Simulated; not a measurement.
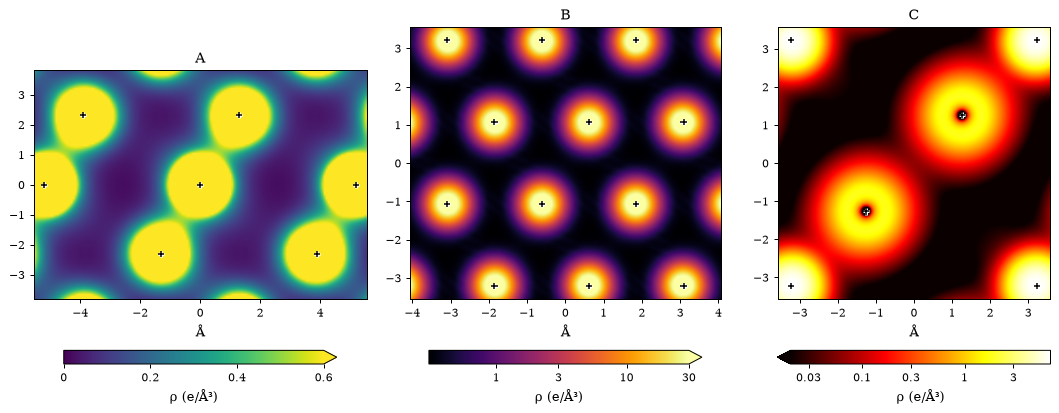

The valence charge density (pseudo) of 3 systems, each on a plane through atoms (crosses mark nuclei in the plane).

All numbers below come from an electronic-structure code, Kohn-Sham DFT of a periodic cell, PBE, built-in PAW.

System 1: Co, the (001) plane of the conventional cell. Space group P6₃/mmc; a structure from a database of computed crystals, not necessarily the ambient phase; computed pressure about 5 GPa in this cell; spin-polarised.

```
Co
1.0
     2.47056    0.00000    0.00000
    -1.23528    2.13957    0.00000
     0.00000    0.00000    8.08823
Co
4
Cartesian
  1.2353 0.7132 6.0662
  0.0000 0.0000 4.0441
  0.0000 1.4264 2.0221
  0.0000 0.0000 0.0000
```

System 2: Te₂Pt, the (110) plane of the conventional cell. Space group P-3m1; not relaxed (largest force 1.0 eV/Å); computed pressure about 9 GPa in this cell.

```
Pt Te
1.0
     4.01000    0.00000    0.00000
    -2.00500    3.47276    0.00000
     0.00000    0.00000    5.20100
Pt Te
1 2
Cartesian
  0.0000 0.0000 0.0000
  2.0050 1.1576 3.9007
  0.0000 2.3152 1.3002
```

System 3: CaCl₂, the (001) plane of the conventional cell. Space group P4₂/mnm; a structure from a database of computed crystals, not necessarily the ambient phase.

```xyz
6
Lattice="6.4533 0.0000 0.0000 0.0000 6.4533 0.0000 0.0000 0.0000 4.1999" Properties=species:S:1:pos:R:3 pbc="T T T"
Ca    0.0000    0.0000    0.0000
Ca    3.2266    3.2266    2.1000
Cl    1.2668    5.1865    2.1000
Cl    1.9598    1.9598    0.0000
Cl    5.1865    1.2668    2.1000
Cl    4.4935    4.4935    0.0000
```

### Match each panel to its system.

Panel A is system 2, Te₂Pt: the plane holds Pt and Te. Te–Pt (2.66 Å): ρ at the midpoint is about 0.52 e/Å³. Panel B is system 1, Co: the plane holds Co. Co–Co (2.47 Å): the density is about 0.35 e/Å³ at the midpoint. Panel C is system 3, CaCl₂: the plane holds Ca and Cl. Ca–Cl (2.77 Å): ρ at the midpoint is about 0.2 e/Å³.

Wall-clock times: PBE single point (2 runs, 3 to 4 atoms), 1.6 to 6.5 s each; PBE cell relaxation (6 atoms), 6.7 s. They ran on 2 threads of various AMD EPYC, Arm Neoverse and Intel Xeon processors. Launch command: `dft run input.yaml --threads 2 --pin off --max-ram 5632MiB --backend cpu --events-out ev --progress --plain --runs-dir out`. Each time covers all that its run computed. The hosts were shared with other jobs. The program was a development build.
